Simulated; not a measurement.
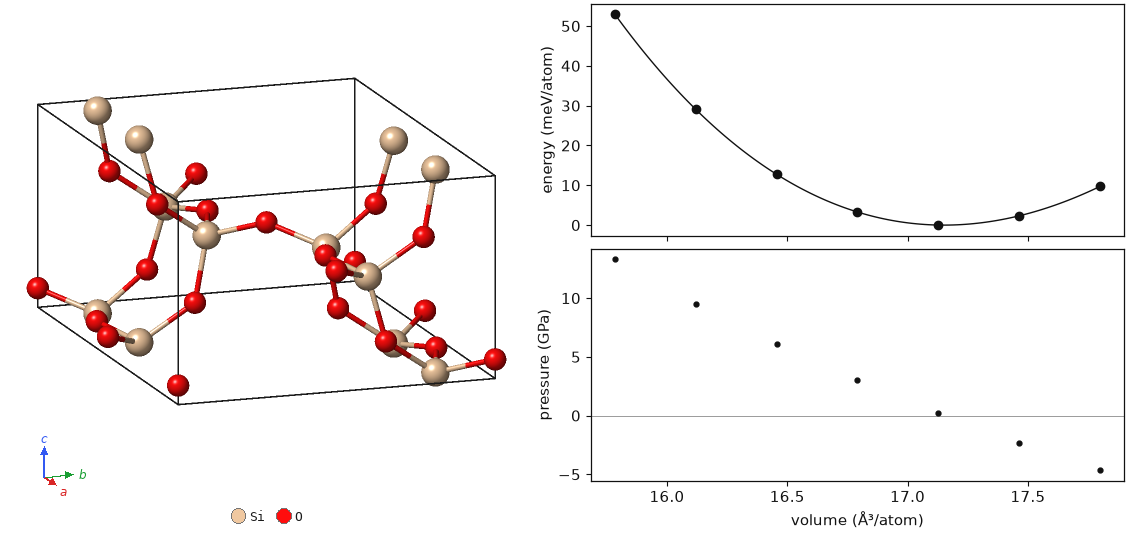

The picture above shows the energy and pressure against volume for SiO₂, space group Ima2 (No. 46). The conventional cell is drawn beside the plot.

Cell as given: a = 6.933 Å, b = 6.933 Å, c = 6.933 Å, α = 85.08°, β = 109.96°, γ = 138.11°; 12 atoms.

Calculation: plane-wave DFT, no spin polarisation; energies at scaled volumes of the given cell, shape and fractions fixed, counted from the fit's minimum, third-order Birch-Murnaghan fit. Level: PBE.

k mesh 6×6×6; occupations Fermi–Dirac; smearing width 0.05 eV; potentials built-in PAW; wave cutoff 420 eV; density cutoff 1680 eV.

**Give the fitted equation-of-state parameters.**

A third-order Birch–Murnaghan fit gives V0 = 17.15 Å³/atom, B0 = 135 GPa and B′ = 4.1.

**What does the pressure do across the range?**

It falls from 13.30 GPa at volume 15.78 Å³/atom to −4.64 GPa at 17.80 Å³/atom, and changes sign near 17.15 Å³/atom.

Caveats: the atomic fractions, and in a volume scan the shape, are frozen while scaling, which makes layered, chain and framework solids too stiff.

Cost: the PBE equation of state behind this (12 atoms in its input) took 2.4 min (wall time) on 4 threads of Arm Neoverse N1. The host was shared, and the program was a development build.
